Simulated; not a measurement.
Si₂W: several calculations on one system

### Relaxation

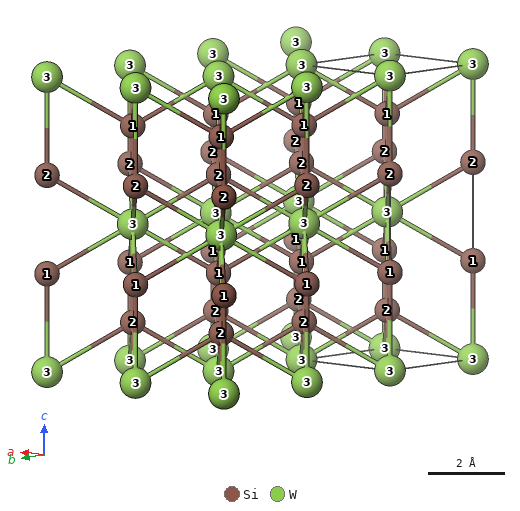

This is the input geometry for a relaxation of a crystal of Si₂W (set up in I4/mmm). The picture is a ball-and-stick view of the conventional cell (2 times the calculation's cell), repeated 2 × 3 × 1 with one cell outlined, seen from a free direction. Lengths and directions refer to the drawn axes.

Computed with an electronic-structure code, DFT PBEsol, scalar-relativistic, plane waves, PAW.

Input file:
```yaml
crystal:
  lattice:
    - [-1.606, 1.606, 3.94]
    - [1.606, -1.606, 3.94]
    - [1.606, 1.606, -3.94]
  atoms:
    - { symbol: Si, position: [0.333, 0.333, 0.0] }
    - { symbol: Si, position: [0.667, 0.667, 0.0] }
    - { symbol: W, position: [0.0, 0.0, 0.0] }
basis:
  ecutwfc: 420
kpoints:
  mp_grid: { grid: [18, 18, 18] }
hamiltonian:
  xc: pbesol
scf:
  occupations: { method: gaussian, width: 0.1 }
output:
  forces: true
  stress: true
  eigenvalues: true
  write_density: true
  write_potential: true
  elf: true
  volumetric_format: npy
relax:
  adjacent_minimum: "off"
  f_tol: 0.005
  max_steps: 80
  cell: { stress_tol: 0.05 }
```

Command:
```bash
dft run input.yaml --threads 1 --pin off --max-ram 2560MiB --backend cpu --events-out ev --progress --plain --runs-dir out
```

### Predict the outcome.

The largest moves relative to the cell, 0.012 Å, are those of Si1 and Si2. Si1 goes along +c. W stays in place. Cell: a = b 3.212 → 3.203 Å (−0.3 %), c 7.880 → 7.816 Å (−0.8 %). Volume −1.4 %. Among the contacts that change: Si1–W3 2.625 → 2.608 Å, W3–W3 3.212 → 3.203 Å. The space group stays I4/mmm (No. 139). Over 3 accepted moves (4 points after the start) the energy falls by 10.9 meV per cell of the calculation. The largest force component goes from 0.27 to 0.0037 eV/Å. Pressure: −3.54 GPa at the start and 0.00 GPa at the end. The SCF was repeated once at an unchanged geometry on a basis and grid sized afresh for the cell, which shifted the energy by 0.2 meV per cell of the calculation at most.

History of the run:

```csv
step,"E − E(0), meV/atom","largest force component, eV/Å","pressure, GPa","volume, Å³/atom",note
0,0.00,0.2746,-3.54,13.550,
1,-3.23,0.0305,1.61,13.274,
2,-3.69,0.0150,-0.02,13.361,
3,-3.70,0.0037,0.01,13.360,
4,-3.65,0.0037,0.00,13.360,"same geometry, new basis"
```

### A change

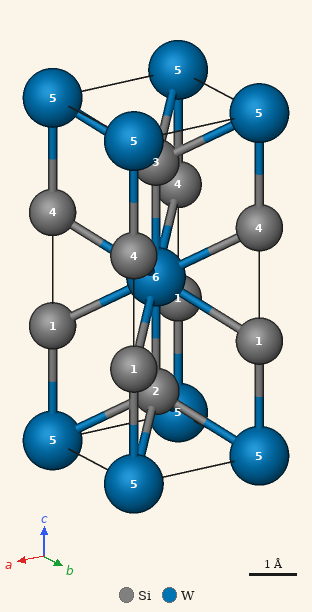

Reference structure: a crystal of Si2W (set up in I4/mmm). A ball-and-stick model of the cell of the calculation, seen from a free direction.

Computed with DFT PBEsol, scalar-relativistic, plane waves, PAW. Set-up: plane-wave cutoff 420 eV; k-point mesh 12 × 12 × 6; occupations gaussian; smearing width 0.1 eV; no spin polarisation.

Change: Uniaxial strain along c, +4.5 %, is applied. The a and b axes and the atoms are relaxed.

What is the effect?

Answer. The drawn cell changes as follows: a = b 3.202 → 3.178 Å (−0.8 %), c 7.816 → 8.167 Å (+4.5 %); the volume changes by +2.9 %. The largest moves relative to the cell, 0.009 Å, are those of Si1, Si2, Si3 and Si4. Si3 goes along +c. W stays in place. Some distances before and after: Si–W 2.609 → 2.618 to 2.741 Å. The space group stays I4/mmm (No. 139). The energy rises by 37.7 meV per atom. The pressure goes from 0.0 to −6.3 GPa. The principal stresses (compression positive) are −19.0 GPa along c and none across it.

Drawn alike, the variant:

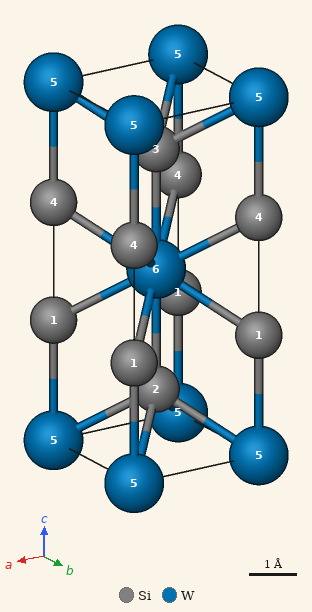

### Series

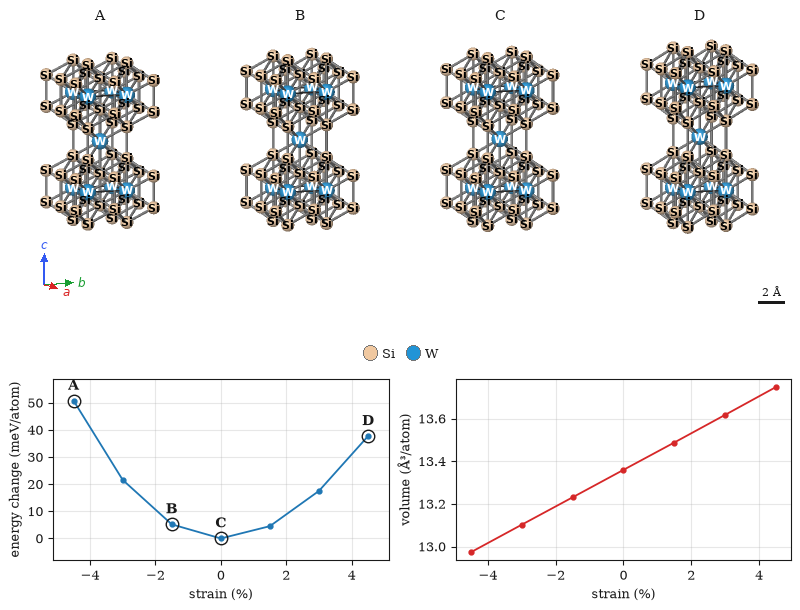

Members of a series of calculations on solid Si₂W (set up in I4/mmm), marked on the first curve. A ball-and-stick model of the cell of the calculation, seen slightly off an axis.

All numbers below come from an electronic-structure code, DFT PBEsol, scalar-relativistic, plane waves, PAW. Set-up: plane-wave cutoff 420 eV; k-point mesh 12 × 12 × 6; occupations gaussian; smearing width 0.1 eV; no spin polarisation.

Q: Describe the series.

A: Uniaxial strain along c; a, b and atoms relaxed. A (strain −4.5 %): energy change 50.8 meV/atom, volume 12.97 Å³ per atom. B (strain −1.5 %): energy change 5.2 meV/atom, volume 13.23 Å³ per atom. C (strain 0.0 %): energy change 0.0 meV/atom, volume 13.36 Å³ per atom. D (strain 4.5 %): energy change 37.7 meV/atom, volume 13.75 Å³ per atom. The rest compares A with D. The drawn cell changes as follows: a = b 3.229 → 3.178 Å (−1.6 %), c 7.464 → 8.167 Å (+9.4 %); the volume changes by +6.0 %. Some distances before and after: Si–W 2.496 → 2.741 Å, Si–Si 2.473 → 2.685 Å, Si–Si 2.608 → 2.647 Å.

Wall time of the runs, where recorded: PBEsol single point (6 atoms), 5.8 s; PBEsol cell relaxation (7 runs, 3 to 6 atoms), 51 s to 1.7 min each. They ran on one thread of various Arm Neoverse and Intel Xeon processors. The times give a sense of scale, and aren't a controlled comparison. The hosts were shared, so the times are rough. The program was a development build.
